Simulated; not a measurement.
# Band-structure calculation of LaS

- system: LaS (Fm-3m, 2 atoms in the cell)
- method: DFT, LDA, PAW with the program's default frozen-core files, scalar-relativistic, no spin polarisation

The structure derives from an entry of the Crystallography Open Database. It belongs to a series of runs on one base structure; here: functional lda, PAW files. Figures and captions count atoms from 1; the log counts them from 0 in places.

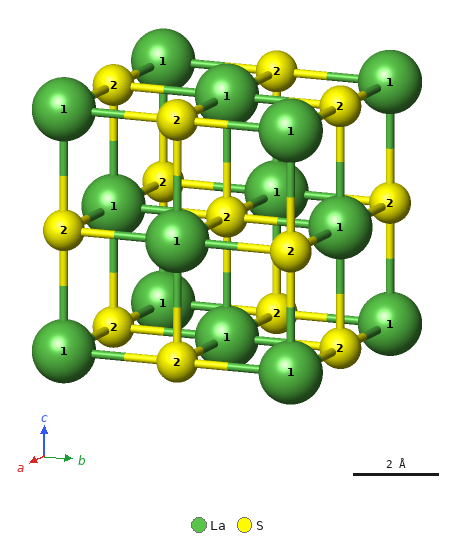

The input geometry (ball-and-stick view of the cell 4 times as large as that of the calculation, set on its symmetry axes, seen slightly off an axis; atoms are numbered from 1 in the order of the input). Near neighbours in the crystal (not all of them lie inside the picture): La has 6 S at 2.92 Å; S has 6 La at 2.92 Å.

## Key numbers

| quantity | value |
| --- | --- |
| outcome | converged |
| space group (tolerance 0.01 Å) | Fm-3m (225) |
| electrons treated | 17 |
| free energy | −6950.2156 eV |
| Fermi energy | 11.494 eV |
| pressure | −3.38 GPa |
| field gradient V_zz (10²¹ V/m²) | zero at all sites |
| electronic character | metal |
| largest force (length of the vector) | under 0.001 eV/Å |
| hardware | 1 thread of Arm Neoverse V1, 24 GiB of memory available, shared host |
| wall time | 8.4 s |
| peak memory | 0.38 GiB |

Warnings of the run: the field gradients leave out spin–orbit coupling. The cell holds an odd number of electrons but the run has no spin polarisation.

## The input
```yaml
crystal:
  lattice:
    - [0.0, 2.921, 2.921]
    - [2.921, 0.0, 2.921]
    - [2.921, 2.921, 0.0]
  atoms:
    - { symbol: La, position: [0.0, 0.0, 0.0] }
    - { symbol: S, position: [0.5, 0.5, 0.5] }
kpoints:
  mp_grid: { grid: [9, 9, 9] }
  band_path:
    path:
      - [0.0, 0.0, 0.0]
      - [0.5, 0.0, 0.5]
      - [0.625, 0.25, 0.625]
      - [0.375, 0.375, 0.75]
      - [0.0, 0.0, 0.0]
      - [0.5, 0.5, 0.5]
      - [0.5, 0.25, 0.75]
      - [0.5, 0.0, 0.5]
    npoints: 5
scf:
  occupations: { method: fermi_dirac, width: 0.03 }
hamiltonian:
  xc: lda
  pseudopotentials: { kind: paw }
output:
  forces: true
  stress: true
  eigenvalues: true
  efg: { contact_densities: true }
  write_density: true
  write_potential: true
  elf: true
  volumetric_format: npy
```

Run as:
```bash
dft run input.yaml --threads 1 --pin off --max-ram 2048MiB --backend cpu --events-out ev --progress --plain --runs-dir out
```

## What the program printed
```
La: output.efg is read without spin–orbit coupling, which moves field gradients at and beside such atoms by some per cent and up to a factor of two; PAW files take it under magnetization.noncollinear and magnetization.spin_orbit
Engine: dft, aarch64-unknown-linux-gnu
Pseudopotentials: kind: paw
Pseudopotential: La, paw, valence charge 11, recommended cutoff 420 eV (normal), La.paw
Pseudopotential: S, paw, valence charge 6, recommended cutoff 420 eV (normal), S.paw
Functional definition: SPW92
  exchange = slater_x
  correlation = pw_c
Crystal: 2 atoms, lattice volume = 49.845 Å³
Basis set: ecut = 420 eV, 941 PW (Γ)
Bands: 13, of which v1, the nominal top of the filled ones, is band 9 counted from 1 (8 counted from 0)
Symmetry: 48 space group operations
Space group: Fm-3m (ITA 225), of the structure as read, at distance tolerance 3.7e-5 Å
k-points: 35 of 729
Non-local potential: La, projectors of the file, l = 0: 3, l = 1: 2, l = 2: 2, l = 3: 3
Non-local potential: S, projectors of the file, l = 0: 2, l = 1: 2, l = 2: 2
PAW form: soft (Blöchl's): semilocal exchange-correlation on the pseudo side does not see the compensation charge
PAW frozen core: La, regenerated for the run's functional, and the local potential with it (the file was generated under x = pbe(κ = 0.804, μ = 0.2195149727645171), c = pbe(β = 0.06672455060314922))
PAW frozen core: S, regenerated for the run's functional, and the local potential with it (the file was generated under x = pbe(κ = 0.804, μ = 0.2195149727645171), c = pbe(β = 0.06672455060314922))
PAW one-centre angular grid: La, 590 points (default); XC on 64 Gauss nodes
PAW one-centre angular grid: S, 110 points (default); XC on 64 Gauss nodes
Initial density: superposition of atomic densities (neutral atoms: chi_scale 0, normalization atom), corrected by the library's trained network
Initial wavefunctions: pseudopotential atomic-orbital guess
Functional: x = slater, c = lda
SCF iter   1: F=—  HF=-6950.219600 eV  |F-HF|=—  |Δ(HF+E_count)|=         —  Δρ=4.93e-3  dr2=1.14e-2  ethr=1.77e-3  ⟨swp⟩=4.4  Hψ=2309  notcnv=0
preconditioner: auto → none  [insulator: Δε(μ)=0.092 eV  Ē_g=11.518 eV  σ=0.030 eV  W_gap=0.64  n_scr=14 (ndim 8)  ℏωp=20.4 eV  f_vac=0.000  D(μ)=1.02/eV (n_scr^D=8)  ε∞_Penn≈4.1]
SCF iter   2: F=—  HF=-6950.216328 eV  |F-HF|=—  |Δ(HF+E_count)|=   3.27e-3  Δρ=2.38e-3  dr2=2.63e-3  ethr=6.69e-5  ⟨swp⟩=3.0  Hψ=1303  notcnv=0  defer=2
SCF iter   3: F=—  HF=-6950.215622 eV  |F-HF|=—  |Δ(HF+E_count)|=   7.06e-4  Δρ=1.25e-3  dr2=3.71e-4  ethr=1.55e-5  ⟨swp⟩=2.0  Hψ=762  notcnv=0  defer=2
SCF iter   4: F=—  HF=-6950.215560 eV  |F-HF|=—  |Δ(HF+E_count)|=   6.21e-5  Δρ=2.93e-4  dr2=1.74e-5  ethr=2.18e-6  ⟨swp⟩=1.3  Hψ=496  notcnv=0  defer=2
SCF iter   5: F=—  HF=-6950.215559 eV  |F-HF|=—  |Δ(HF+E_count)|=   9.83e-7  Δρ=4.59e-5  dr2=3.41e-7  ethr=1.02e-7  ⟨swp⟩=2.0  Hψ=624  notcnv=0  defer=2
SCF iter   6: F=-6950.215559 eV  HF=-6950.215559 eV  |F-HF|=5.73e-11  |Δ(HF+E_count)|=   7.31e-9  Δρ=9.11e-6  dr2=1.30e-8  ethr=5.88e-10  ⟨swp⟩=8.9  Hψ=3091  notcnv=0
SCF 1 converged in 6 iterations: F = -6950.215559 eV  dr2 = 1.30e-8
  greatest PAW one-centre occupation: 0.972 electrons in one spin orbital (limit 2), on the La atom at site 0 (counted from 0), in its partial waves of l = 0
NSCF: frozen V_eff on 36 k-points
SCF converged after 6 iterations
Free energy (F): -6950.215559 eV
Harris-Foulkes:  -6950.215559 eV  (|F-HF|=5.73e-11)
Internal energy: -6950.212487 eV  (E = F + TS)
E sigma→0 (E₀):  -6950.214023 eV
Entropy (-TS):   -0.003072 eV (-1.536 meV/atom)
Fermi energy:    11.494470 eV
--- Per-component energies (eV) ---
  E_band       = -23.419276
  E_kinetic    = 301.336919
  E_local      = -391.322685  (includes V_loc(G=0)·N_el)
  E_nonlocal   = 129.574541
  E_hartree    = 123.808230
  E_xc         = -236.005735
  E_vxc        = -236.991358  (∫ρ·V_xc dr)
  E_paw        = -5813.674137  (= ΣΔE_a)
  E_vpaw       = -73.632448  (= ΣTr[D̂ρ^β])
  E_aug_tail   = 0.000001  (compensation charges beyond the density's cutoff)
  E_ewald      = -1064.405534
  E_core_change = 0.475914  (= ΣΔE_core)
  E_smearing   = -0.003072  (= −TS)
  E_closure    = -0.000000  (closes the sum)
  Σ components = -6950.215559   (vs F -6950.215559, Δ=0.00e0)
--- Forces (eV/Å), atoms counted from 1 ---
  atom   1  La    -0.00000000     0.00000000     0.00000000
  atom   2  S      0.00000000     0.00000000     0.00000000
  max |Σ_I F_I| component: 6.51e-30 eV/Å
--- Stress (GPa, compression-positive) ---
       -3.380520      -0.000000      -0.000000
       -0.000000      -3.380520       0.000000
        0.000000      -0.000000      -3.380520
  P = ⅓ Tr σ = -3.3805 GPa (-33.805 kbar)
--- PAW observables at the nuclei: V_zz in 10²¹ V/m², potentials from the cell's mean, atoms counted from 1 ---
  atom   1  La V_zz =    +0.000000   η = 0.0000   by run symmetry: forbidden
            electrostatic potential = -9876.817641 V   contact ρ = 2238421.042765 e/Å³
  atom   2  S  V_zz =    +0.000000   η = 0.0000   by run symmetry: forbidden
            electrostatic potential = -1638.556541 V   contact ρ = 19602.159406 e/Å³
--- Band table (eV; the first three rows and the last of 35) ---
  k-point 0: bands = ["-21.4983", "-4.9512", "-4.9512", "-4.9512", "-2.2943", "8.3204", "8.3204", "8.3204", "11.7019", "11.7019", "11.7019", "12.6942", "12.6942"]
  k-point 1: bands = ["-21.4891", "-5.1597", "-4.9583", "-4.9583", "-2.0551", "7.8975", "8.0664", "8.0664", "11.6397", "11.8758", "11.8758", "12.9341", "12.9341"]
  k-point 2: bands = ["-21.4656", "-5.5846", "-4.9762", "-4.9762", "-1.5477", "7.0514", "7.5537", "7.5537", "11.7036", "12.3106", "12.3106", "13.1847", "13.1847"]
  k-point 34: bands = ["-21.3959", "-5.6360", "-5.4140", "-5.3290", "-1.5634", "6.8272", "7.7008", "7.8442", "11.6473", "12.3308", "13.1799", "13.1896", "13.2665"]
```

## File rho_z.tsv
```
# z_ang	rho[e/angstrom^3]
# format = dft-planar-average/11
# lattice	0.000000000	2.921000000	2.921000000
# lattice	2.921000000	0.000000000	2.921000000
# lattice	2.921000000	2.921000000	0.000000000
# sites	2
# site	57	0.000000000	0.000000000	0.000000000
# site	16	2.921000000	2.921000000	2.921000000
0.000000	4.306094e-1
0.137697	4.280788e-1
0.275395	4.206019e-1
0.413092	4.080803e-1
0.550789	3.898240e-1
0.688486	3.656594e-1
0.826184	3.380257e-1
0.963881	3.125346e-1
1.101578	2.954117e-1
1.239275	2.896020e-1
1.376973	2.928916e-1
1.514670	2.995147e-1
1.652367	3.039462e-1
1.790064	3.041265e-1
1.927762	3.019057e-1
2.065459	3.006302e-1
2.203156	3.019057e-1
2.340853	3.041265e-1
2.478551	3.039462e-1
2.616248	2.995147e-1
2.753945	2.928916e-1
2.891642	2.896020e-1
3.029340	2.954117e-1
3.167037	3.125346e-1
3.304734	3.380257e-1
3.442432	3.656594e-1
3.580129	3.898240e-1
3.717826	4.080803e-1
3.855523	4.206019e-1
3.993221	4.280788e-1
```

## File v_z.tsv
```
# z_ang	v_es[eV]	v_tot[eV]
# format = dft-planar-average/11
# xc	lda
# density_cutoff_ev	1680
# datasets	La=:simpson_from_first_knot:soft:shift=-2456220	S=:simpson_from_first_knot:soft:shift=-1176600
# lattice	0.000000000	2.921000000	2.921000000
# lattice	2.921000000	0.000000000	2.921000000
# lattice	2.921000000	2.921000000	0.000000000
# sites	2
# site	57	0.000000000	0.000000000	0.000000000
# site	16	2.921000000	2.921000000	2.921000000
0.000000	1.667827e0	-9.162172e0
0.137697	1.678238e0	-9.142812e0
0.275395	1.784458e0	-9.011931e0
0.413092	2.136587e0	-8.617227e0
0.550789	2.842029e0	-7.839431e0
0.688486	3.893556e0	-6.679503e0
0.826184	5.157771e0	-5.284218e0
0.963881	6.369866e0	-3.945990e0
1.101578	7.199279e0	-3.018990e0
1.239275	7.445574e0	-2.712400e0
1.376973	7.233876e0	-2.907091e0
1.514670	6.873503e0	-3.307970e0
1.652367	6.585773e0	-3.696071e0
1.790064	6.436180e0	-3.975302e0
1.927762	6.380328e0	-4.138939e0
2.065459	6.368026e0	-4.192931e0
2.203156	6.380328e0	-4.138939e0
2.340853	6.436180e0	-3.975302e0
2.478551	6.585773e0	-3.696071e0
2.616248	6.873503e0	-3.307970e0
2.753945	7.233876e0	-2.907091e0
2.891642	7.445574e0	-2.712400e0
3.029340	7.199279e0	-3.018990e0
3.167037	6.369866e0	-3.945990e0
3.304734	5.157771e0	-5.284218e0
3.442432	3.893556e0	-6.679503e0
3.580129	2.842029e0	-7.839431e0
3.717826	2.136587e0	-8.617227e0
3.855523	1.784458e0	-9.011931e0
3.993221	1.678238e0	-9.142812e0
```

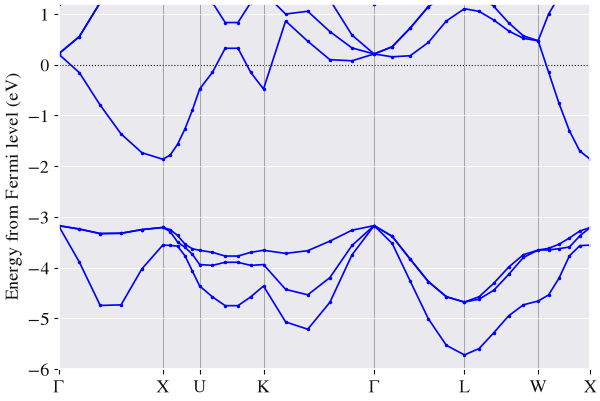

Band structure along Γ–X–U–K–Γ–L–W–X, with energies from the Fermi level. Bands cross the Fermi level: a metal at this level of theory.

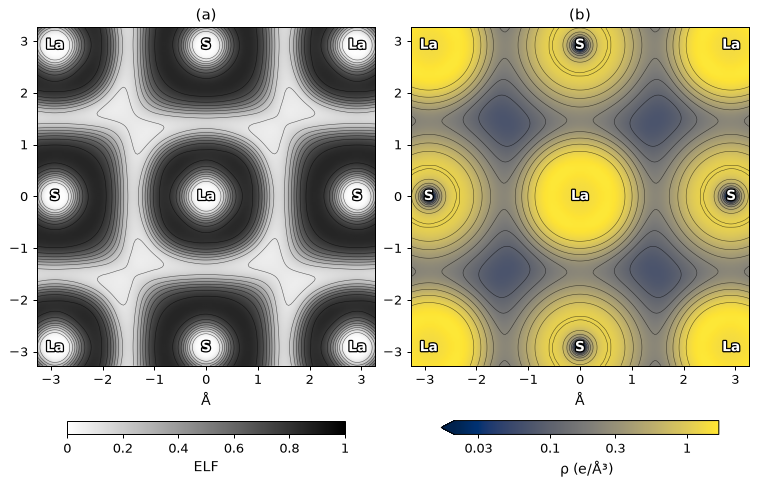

(a) ELF; (b) valence charge density (pseudo) on the (100) plane of the conventional cell. La–S (2.92 Å): the density is about 0.24 e/Å³ at the midpoint; the ELF peaks at about 0.85 in the valence shell of S, 0.8 Å from its nucleus, and drops to about 0.15 between the two atoms (no shared pair; the contact is polar). Away from the nuclei the density in this plane falls to 0.07 e/Å³ at its lowest. The strong features right at La lie inside the PAW spheres (semicore, d or f shells) and say nothing about bonding. The plotted fields are those of the smooth pseudo-waves, so they aren't physical inside the PAW spheres.

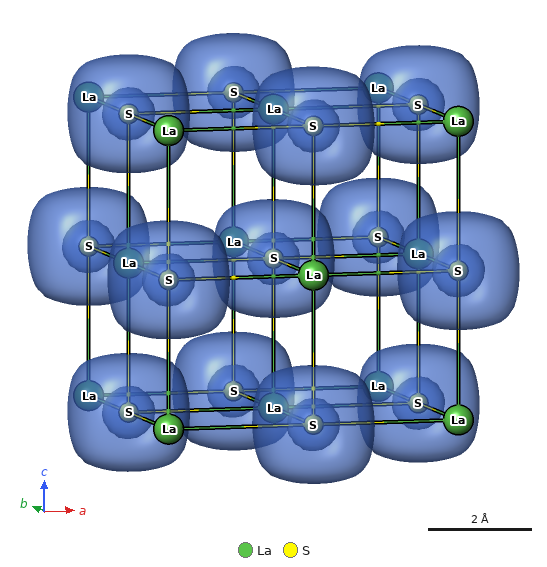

Isosurface of the ELF at 0.65 (blue), seen slightly off an axis. Core shells and regions of very low density are left out. Sticks mark near contacts. The outline is the cell set on symmetry axes. Along the contacts the grid gives the following. La–S (2.92 Å): the ELF peaks at about 0.85 in the valence shell of S, 0.8 Å from its nucleus, and drops to about 0.15 between the two atoms; a polar contact without a shared pair, in a metal.
